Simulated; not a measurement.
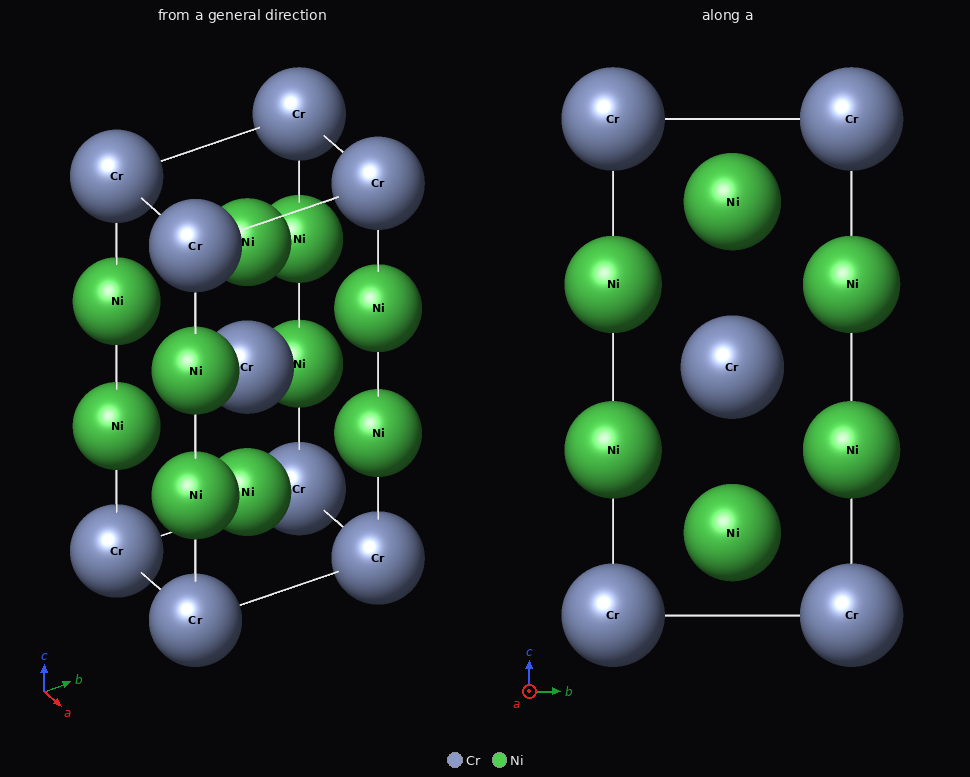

We look at a spheres-only model of the crystal from a general direction and along the a axis. The edges of the conventional unit cell are marked.

Edges and angles: a = 2.449 Å, b = 3.532 Å, c = 7.352 Å, α = 90.00°, β = 90.00°, γ = 90.00°.

### Work out the formula from the picture.

CrNi₂. The cell holds 2 Cr, 4 Ni, counting shared atoms by their share.

### State the lattice type.

Body-centred orthorhombic.

### Which space group does it belong to?

Immm (No. 71), with Cr on 2a and Ni on 4i.

The structure comes from a structure listed in the Materials Project. Earlier steps of the study, as a rule a relaxation of our own, may have changed the cell and positions, so they can lie some per cent off the listed ones. It was run through an electronic-structure code as a DFT input.

The r2SCAN single point behind this (3 atoms in its input) needed 11 min of wall time on one thread of Intel Xeon Platinum 8581C (Emerald Rapids), with a peak memory of 2.4 GiB. The host was shared, and the program was a development build.
